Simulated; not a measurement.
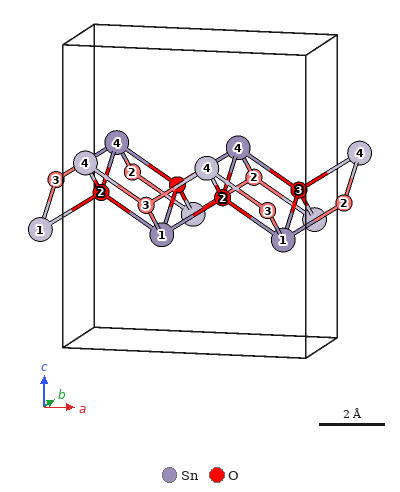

Figure 1. The input geometry (ball-and-stick view of the 2 × 1 repeat of the cell, with the vacuum cut short, seen slightly off an axis; neighbours outside the cell are drawn fainter; atoms are numbered from 1 in the order of the input). An atom can appear more than once, as a periodic image. Near neighbours in the periodic cell (some may lie outside the picture): Sn has 4 O at 2.30 Å; O has 4 Sn at 2.30 Å.

# SnO: single-point calculation

The run: single-point calculation of SnO (slab, 4 atoms in the cell). Method and program: DFT PBE+D3(BJ), scalar-relativistic, plane waves, PAW, PAW set soft_1, no spin polarisation.

The structure derives from a Materials Project entry. Figures and captions count atoms from 1; the log counts them from 0 in places.

Output:
```
Engine: dft, x86_64-unknown-linux-gnu
Pseudopotentials: kind: paw
Pseudopotential: Sn, paw, valence charge 14, recommended cutoff 420 eV (normal), [file]
Pseudopotential: O, paw, valence charge 6, recommended cutoff 420 eV (normal), [file]
Functional definition: PBE
  parameter kappa = 0.804
  parameter beta = 0.06672455060314922
  exchange = pbe_x(kappa = kappa, mu = beta*pi^2/3)
  correlation = pbe_c(beta = beta)
Crystal: 4 atoms, lattice volume = 459.021 Å³
Basis set: ecut = 420 eV, 9063 PW (Γ), exchange–correlation on 54×54×432 points (8 copies of the dense FFT grid, shifted against one another)
Bands: 24, of which v1, the nominal top of the filled ones, is band 20 counted from 1 (19 counted from 0)
Symmetry: 16 space group operations
Space group: P4/nmm (ITA 129), of the structure as read, at distance tolerance 7.7e-5 Å
k-points: 10 of 36
Non-local potential: Sn, projectors of the file, l = 0: 2, l = 1: 2, l = 2: 2, l = 3: 1
Non-local potential: O, projectors of the file, l = 0: 2, l = 1: 2, l = 2: 1
PAW form: soft (Blöchl's): semilocal exchange-correlation on the pseudo side does not see the compensation charge
PAW one-centre angular grid: Sn, 590 points (default); XC on 64 Gauss nodes
PAW one-centre angular grid: O, 110 points (default); XC on 64 Gauss nodes
Initial density: superposition of atomic densities (neutral atoms: chi_scale 0, normalization atom)
Initial wavefunctions: pseudopotential atomic-orbital guess
Functional: x = pbe(κ = 0.804, μ = 0.2195149727645171), c = pbe(β = 0.06672455060314922)
SCF iter   1: F=—  HF=-13188.181961 eV  |F-HF|=—  |Δ(HF+E_count)|=         —  Δρ=5.58e-2  dr2=1.81e1  ethr=3.10e-3  ⟨swp⟩=10.4  Hψ=1415  notcnv=0
preconditioner: auto → Resta (q_TF=auto, 1.817 Å⁻¹)  ε∞=1.4  [insulator: Δε(μ)=3.869 eV  Ē_g=17.865 eV  σ=0.020 eV  W_gap=1.00  n_scr=44 (ndim 8)  ℏωp=11.0 eV  f_vac=0.769  D(μ)=0.00/eV (n_scr^D=0)  ε∞_Penn≈1.4  vacuum switching on, ρ_ref=2.3e-2 e/Å³]
SCF iter   2: F=—  HF=-13186.873795 eV  |F-HF|=—  |Δ(HF+E_count)|=    1.31e0  Δρ=6.15e-2  dr2=1.75e1  ethr=3.10e-3  ⟨swp⟩=6.0  Hψ=825  notcnv=0
SCF iter   3: F=—  HF=-13183.975168 eV  |F-HF|=—  |Δ(HF+E_count)|=    2.90e0  Δρ=9.41e-3  dr2=5.68e-1  ethr=3.10e-3  ⟨swp⟩=5.4  Hψ=729  notcnv=0
SCF iter   4: F=—  HF=-13183.924152 eV  |F-HF|=—  |Δ(HF+E_count)|=   5.10e-2  Δρ=5.63e-3  dr2=2.77e-1  ethr=1.42e-3  ⟨swp⟩=3.4  Hψ=481  notcnv=0
SCF iter   5: F=—  HF=-13183.885185 eV  |F-HF|=—  |Δ(HF+E_count)|=   3.90e-2  Δρ=2.68e-3  dr2=7.02e-2  ethr=6.93e-4  ⟨swp⟩=2.8  Hψ=341  notcnv=0
SCF iter   6: F=—  HF=-13183.869153 eV  |F-HF|=—  |Δ(HF+E_count)|=   1.60e-2  Δρ=2.97e-4  dr2=5.46e-4  ethr=1.76e-4  ⟨swp⟩=3.3  Hψ=432  notcnv=0
SCF iter   7: F=—  HF=-13183.869195 eV  |F-HF|=—  |Δ(HF+E_count)|=   4.17e-5  Δρ=1.02e-4  dr2=1.05e-4  ethr=1.36e-6  ⟨swp⟩=3.1  Hψ=601  notcnv=0
SCF iter   8: F=—  HF=-13183.869207 eV  |F-HF|=—  |Δ(HF+E_count)|=   1.19e-5  Δρ=1.34e-4  dr2=1.53e-4  ethr=2.63e-7  ⟨swp⟩=2.7  Hψ=523  notcnv=0
SCF iter   9: F=—  HF=-13183.869173 eV  |F-HF|=—  |Δ(HF+E_count)|=   3.45e-5  Δρ=1.55e-5  dr2=1.88e-6  ethr=2.63e-7  ⟨swp⟩=2.1  Hψ=305  notcnv=0
SCF iter  10: F=—  HF=-13183.869050 eV  |F-HF|=—  |Δ(HF+E_count)|=   1.23e-4  Δρ=3.68e-6  dr2=6.22e-8  ethr=2.50e-10  ⟨swp⟩=15.7  Hψ=2930  notcnv=0
SCF iter  11: F=-13183.869050 eV  HF=-13183.869050 eV  |F-HF|=2.71e-9  |Δ(HF+E_count)|=   1.54e-8  Δρ=8.23e-7  dr2=3.54e-9  ethr=1.56e-10  ⟨swp⟩=9.0  Hψ=1817  notcnv=0
SCF 1 converged in 11 iterations: F = -13183.869050 eV  dr2 = 3.54e-9
  greatest PAW one-centre occupation: 0.993 electrons in one spin orbital (limit 2), on the Sn atom at site 3 (counted from 0), in its partial waves of l = 2
```

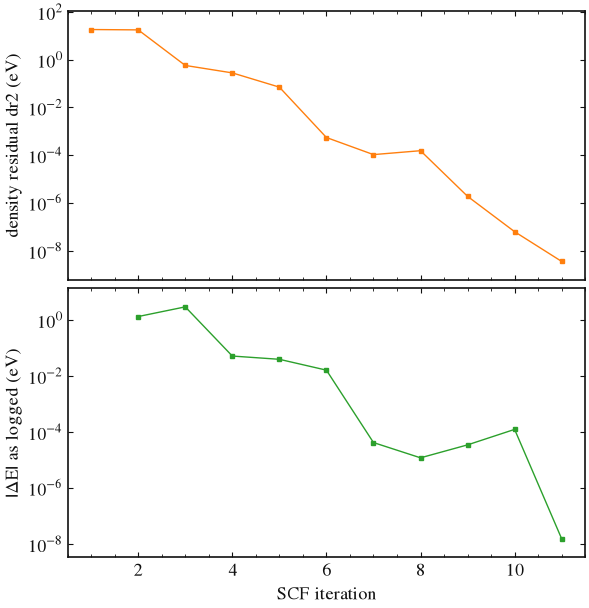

Figure 2. Convergence of the self-consistent field: density residual dr2 and size of the energy change against the SCF iteration. The residual falls almost steadily, with no more than small rises.

```
WARN: The output density's exchange-correlation potential varies sharply where the density is thin. Do not read a vacuum level from v_tot or v_xc, or from such a field of the output density. On a cell that repeats whose density bears no net charge and no dipole along the vacuum's axis use v_es (v_loc + v_h of the components); under efield.dipole_correction with no amplitude use v_es + v_field, which holds any external_charges[].barrier, or the levels of the report's work_function block, which leave it out; under a non-zero efield.amplitude the vacuum is tilted and has no level; on a cell that repeats and bears such a dipole with no correction it is tilted too, and efield.dipole_correction with no amplitude gives each side of its ramp a level where efield: is served; in a cell that repeats whose density bears a net charge (total_charge, or a fill off its count) it is curved and has none; of a slab under crystal.periodic whose density bears no net charge use v_es, which has a level on each side, short of where the two are joined; of another it falls or rises all the way out and has none; of a slab beside external_charges read slab_vacuum_level instead, which it has where they leave it neutral. The grid or the basis barely resolves most such structure, and the values can differ between equally converged runs; as a rule a tighter scf.convergence.dr2_threshold does not remove it. Where the density itself ripples (under the LDA too) a higher basis.ecutwfc lessens it. The files hold the spikes' plane waves up to the density's cutoff. Files: v_tot_of_output_density and the like, and their columns of v_z.tsv (output.write_potential); v_xc_of_output_density and the like, and their columns of v_comp_z.tsv (output.write_potential_components). Measured: with its Gaussian average of σ = 0.25 Å subtracted twice, the exchange-correlation potential is over 0.1 eV at 28 of the grid points where the equally averaged density (valence and model cores) is under 1e-3 e/Å³, and 0.167 eV at the most among them, at an averaged density of 9.6e-4 e/Å³. The input density's (outcome.potential() and, of a run that writes arrays, v_tot and v_xc) is over 0.1 eV, so measured, at 16 points of its own thin density, 0.167 eV at the most. See output.write_potential in the manual, Limitations
SCF converged after 11 iterations
Free energy (F): -13183.869050 eV
Harris-Foulkes:  -13183.869050 eV  (|F-HF|=2.71e-9)
Internal energy: -13183.869050 eV  (E = F + TS)
E sigma→0 (E₀):  -13183.869050 eV
Fermi energy:    -3.818147 eV
--- Per-component energies (eV) ---
  E_band       = -728.210526
  E_kinetic    = 666.559965
  E_local      = -64344.060819  (includes V_loc(G=0)·N_el)
  E_nonlocal   = 394.266935
  E_hartree    = 31812.694530
  E_xc         = -392.773741
  E_vxc        = -339.934093  (∫ρ·V_xc dr)
  E_paw        = -9062.160832  (= ΣΔE_a)
  E_vpaw       = -730.429180  (= ΣTr[D̂ρ^β])
  E_aug_tail   = 0.002145  (compensation charges beyond the density's cutoff)
  E_ewald      = 27742.131337
  E_disp       = -0.528572  (pairwise vdW)
  E_smearing   = -0.000000  (= −TS)
  E_closure    = 0.000000  (closes the sum)
  Σ components = -13183.869050   (vs F -13183.869050, Δ=0.00e0)
--- Forces (eV/Å), atoms counted from 1 ---
  atom   1  Sn     0.00000000     0.00000000     1.28666415
  atom   2  O      0.00000000     0.00000000    -0.00000000
  atom   3  O      0.00000000     0.00000000     0.00000000
  atom   4  Sn     0.00000000     0.00000000    -1.28666415
  max |Σ_I F_I| component: 2.22e-16 eV/Å
--- 2D stress c σ (N/m, compression-positive) ---
       -2.487751       0.000000       0.000000
        0.000000      -2.487751       0.000000
        0.000000       0.000000       0.000000
  P = ½ c Tr σ = -2.4878 N/m
--- Band table (eV; the first three rows and the last of 10) ---
  k-point 0: bands = ["-25.6809", "-25.4496", "-25.4085", "-25.3940", "-25.3940", "-25.3872", "-25.3594", "-25.3362", "-25.3362", "-25.3343", "-23.2485", "-21.1071", "-11.8892", "-9.2951", "-9.2951", "-9.1238", "-6.9798", "-6.4505", "-6.4505", "-5.3552", "-2.2284", "-1.9266 (-1.9266°)", "-0.1268", "-0.0346"]
  k-point 1: bands = ["-25.6691", "-25.4462", "-25.4119", "-25.4039", "-25.3961", "-25.3805", "-25.3773", "-25.3528", "-25.3377", "-25.3295", "-23.0768", "-21.2207", "-11.8011", "-9.3470", "-9.2987", "-9.1312", "-7.2581", "-6.6773", "-6.5194", "-5.3286", "-1.6478 (-1.6478°)", "-1.4988 (-1.4988°)", "-0.7743", "0.1840"]
  k-point 2: bands = ["-25.6376", "-25.5032", "-25.4182", "-25.4149", "-25.4033", "-25.3979", "-25.3645", "-25.3429", "-25.3373", "-25.3252", "-22.6347", "-21.5593", "-11.5119", "-10.0876", "-9.0851", "-8.6688", "-7.7618", "-7.2627", "-6.4010", "-5.3850", "-1.8317", "-1.5625", "-0.4907", "-0.0656"]
  k-point 9: bands = ["-25.6175", "-25.6175", "-25.4258", "-25.4258", "-25.3882", "-25.3882", "-25.3340", "-25.3340", "-25.3176", "-25.3176", "-21.8599", "-21.8599", "-12.1232", "-12.1232", "-8.6757", "-8.6757", "-6.0657", "-6.0657", "-5.8509", "-5.8509", "-2.3183", "-2.3183", "-0.2684", "-0.2684"]
  ° read free of the cell's end (the report's vacuum.weakly_bound_levels)
```

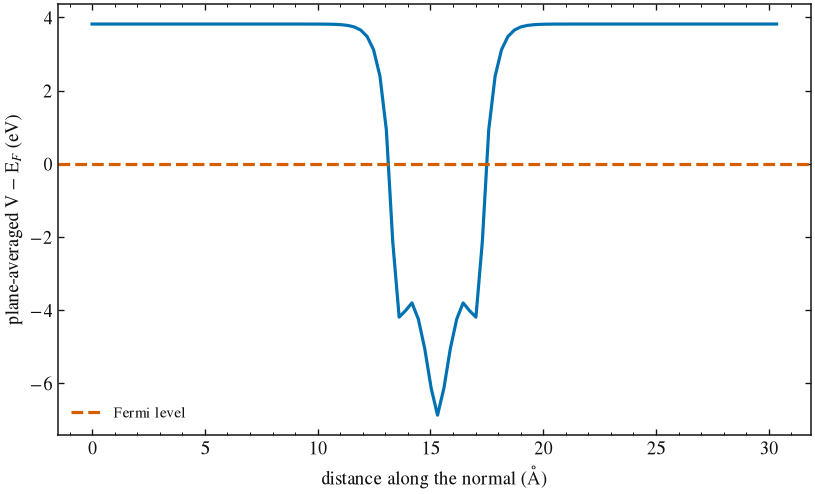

Figure 3. Plane average of the electrostatic potential energy of an electron across the cell, from the Fermi level. The vacuum level lies 3.82 eV above the Fermi level.

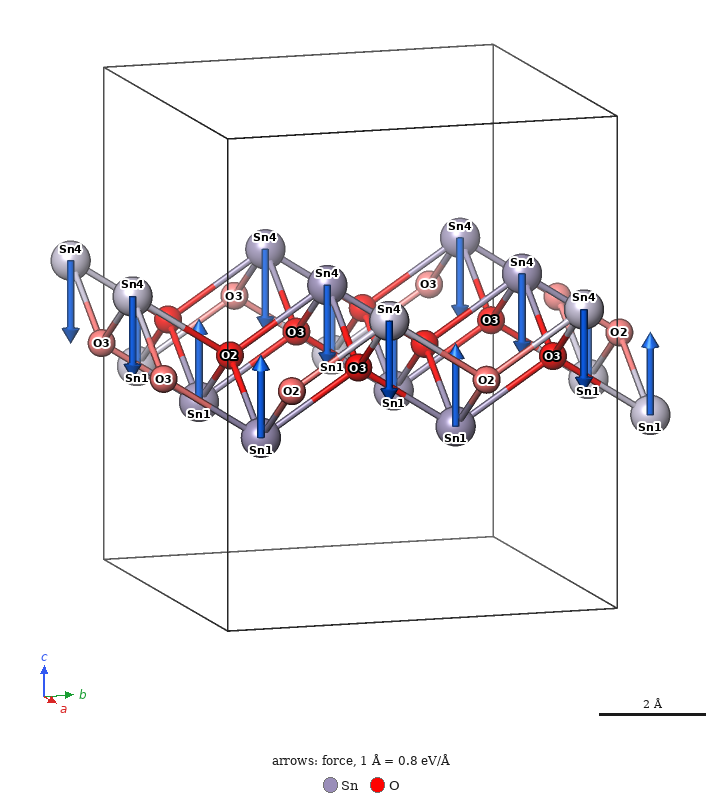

Figure 4. Forces on the atoms as blue arrows (ball-and-stick view of the 2 × 2 repeat of the cell, with the vacuum cut short, seen slightly off an axis; neighbours outside the cell are drawn fainter; atoms are numbered from 1 in the order of the input). The largest act on Sn1, Sn4 (1.29 eV/Å). The geometry is not a stationary point of this energy.

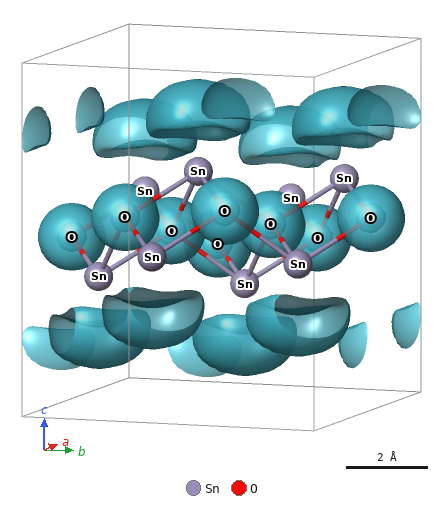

Figure 5. Isosurface of the electron localisation function at 0.7 (cyan), seen at an oblique angle. Core shells and regions of very low density are left out. Sticks mark near contacts. Profiles from the grid: Sn–O (2.30 Å): the ELF is about 0.20 at the midpoint. The fields are those of the smooth PAW valence density.

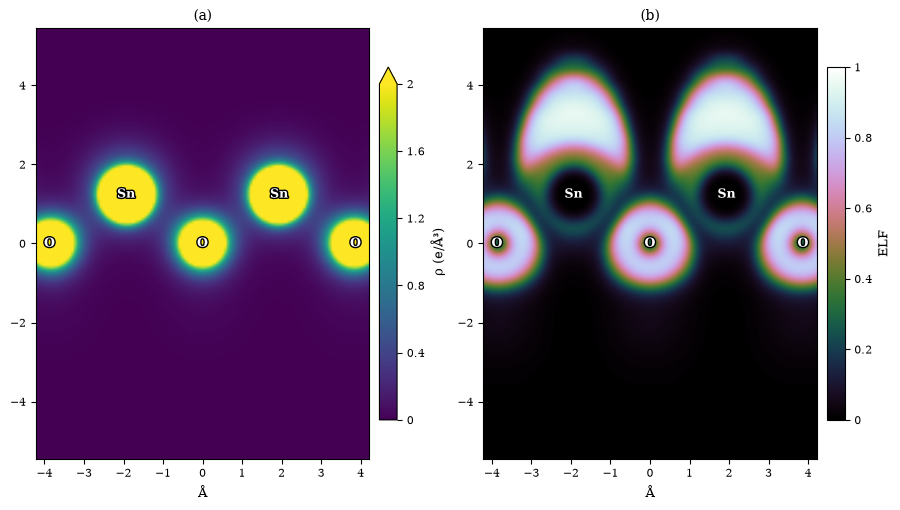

Figure 6. (a) valence electron density; (b) electron localisation function on the (010) plane of the calculation cell, a cut from vacuum to vacuum. Atoms in the plane: O and Sn. Sn–O (2.30 Å): the density is about 0.4 e/Å³ at the midpoint; the ELF is about 0.20 at the midpoint. The density dies away to nearly zero in the vacuum.

This output came from the following input.

Input file:
```yaml
crystal:
  lattice:
    - [3.871, 0.0, 0.0]
    - [0.0, 3.871, 0.0]
    - [0.0, 0.0, 30.6327602731]
  atoms:
    - { symbol: Sn, position: [0.75, 0.25, 0.4594225271] }
    - { symbol: O, position: [0.25, 0.25, 0.5] }
    - { symbol: O, position: [0.75, 0.75, 0.5] }
    - { symbol: Sn, position: [0.25, 0.75, 0.5405774729] }
  periodic: [true, true, false]
basis:
  ecutwfc: 420
kpoints:
  mp_grid: { grid: [6, 6, 1] }
hamiltonian:
  xc: pbe
  pseudopotentials: { kind: paw, paw: { folder: soft_1 } }
  dispersion: d3bj
scf:
  occupations: { method: gaussian, width: 0.02 }
output:
  forces: true
  stress: true
  eigenvalues: true
  write_density: true
  write_potential: true
  elf: true
  volumetric_format: npy
```

Launched with:
```bash
dft run input.yaml --threads 1 --pin off --max-ram 3072MiB --backend cpu --events-out ev --progress --plain --runs-dir out
```

Key numbers:

| quantity | value |
| --- | --- |
| outcome | converged |
| electrons treated | 40 |
| free energy | −13183.8691 eV |
| vacuum level above the Fermi level, top face | 3.82 eV |
| vacuum level above the Fermi level, bottom face | 3.82 eV |
| Fermi energy | −3.818 eV |
| gap on the k-point mesh | 3.00 eV |
| vacuum level above the Fermi level (upper face) | 3.82 eV |
| largest force (length of the vector) | 1.287 eV/Å |
| hardware | 1 thread of AMD EPYC (Zen 5), 32 GiB of memory available, shared host |
| wall time | 5.1 s |
| peak memory | 0.58 GiB |

The program warns: the exchange-correlation potential is rough where the density is thin.
